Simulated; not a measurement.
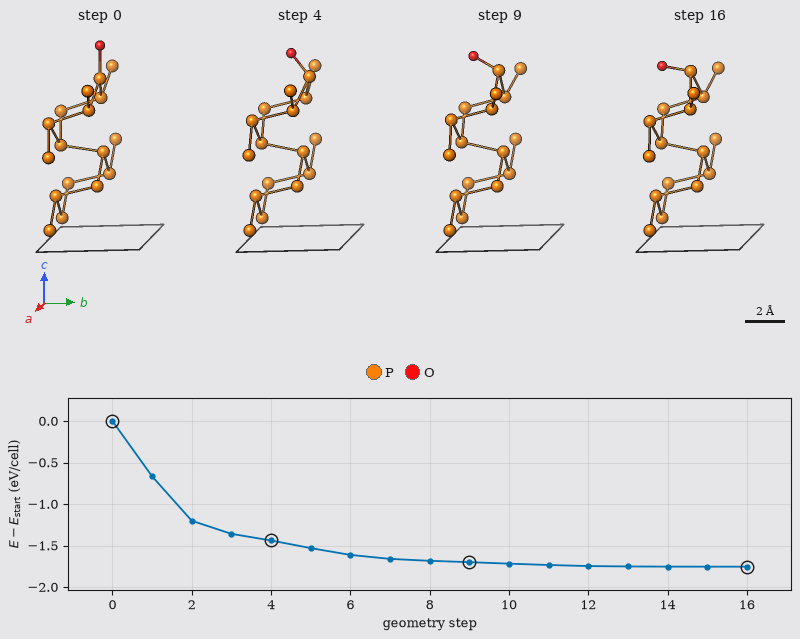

Frames of a constrained relaxation of a slab of composition P₁₆O (cut from the Cmce phase), marked on the history of the run. Style: ball-and-stick. Shown: the cell of the calculation, outlined in the plane, without the vacuum (origin shifted), slightly off an axis.

Case: O put at a top P site. The slab is the (0 0 1) face of P with O on it. 8 atoms are held fixed.

These are results of an electronic-structure code, DFT PBE+D3(BJ), scalar-relativistic, plane waves, PAW, not measurements. (plane-wave cutoff 420 eV; k-point mesh 5 × 6 × 1; occupations gaussian; smearing width 0.1 eV; no spin polarisation; dipole correction; atoms relaxed in a fixed cell; force threshold 0.03 eV/Å; at most 70 steps)

> Describe the path.

The atom that moves furthest is the O atom (2.30 Å at 60° to the normal (−c side)). By element the largest moves are O 2.30 Å, P 0.61 Å. The cell stays as it was. Among the contacts that change: O–P 1.740 → 1.518 Å, P–P 2.160 → 2.348 Å, P–P 2.160 → 2.125 Å, P–P 2.248 → 2.228 Å. Among the angles between lasting bonds that change: P–P–O 128.9° → 103.0°, P–P–O 128.9° → 103.9°, P–P–P 109.4° → 96.6°. After 16 geometry steps the energy has fallen by 1.754 eV per cell of the calculation. Largest force component: 6 eV/Å at the start, 0.025 eV/Å at the end. From step 0 to 4: the O atom moves most (0.62 Å), energy −1.439 eV per cell of the calculation. From step 4 to 9: the O atom moves most (0.96 Å), energy −0.261 eV per cell of the calculation. From step 9 to 16: the O atom moves most (0.80 Å), energy −54.5 meV per cell of the calculation.

```tsv
step	E − E(0), meV/atom	largest force component, eV/Å
0	0.00	6.0344
1	-39.16	5.1014
2	-70.65	1.5032
3	-79.93	0.8777
4	-84.63	1.2275
5	-90.05	0.9777
6	-94.86	0.4430
7	-97.68	0.2801
8	-99.05	0.1356
9	-99.99	0.3225
10	-101.06	0.6828
11	-102.00	0.4977
12	-102.77	0.2947
13	-103.04	0.2359
14	-103.16	0.0606
15	-103.19	0.0453
16	-103.20	0.0251
```

Limits of the set-up: the periodic images lie only 5.4 Å apart, so the values are limited by the cell's size.

Time and hardware: the PBE+D3(BJ) relaxation behind this (17 atoms in its input) needed 5.7 min on 2 threads of AMD EPYC 9R45 (Zen 5), with a peak memory of 1.6 GiB. Command: `dft run input.yaml --threads 2 --pin off --max-ram 5120MiB --backend cpu --events-out ev --progress --plain --runs-dir out`. The host was shared, so the time is rough. The program was a development build.
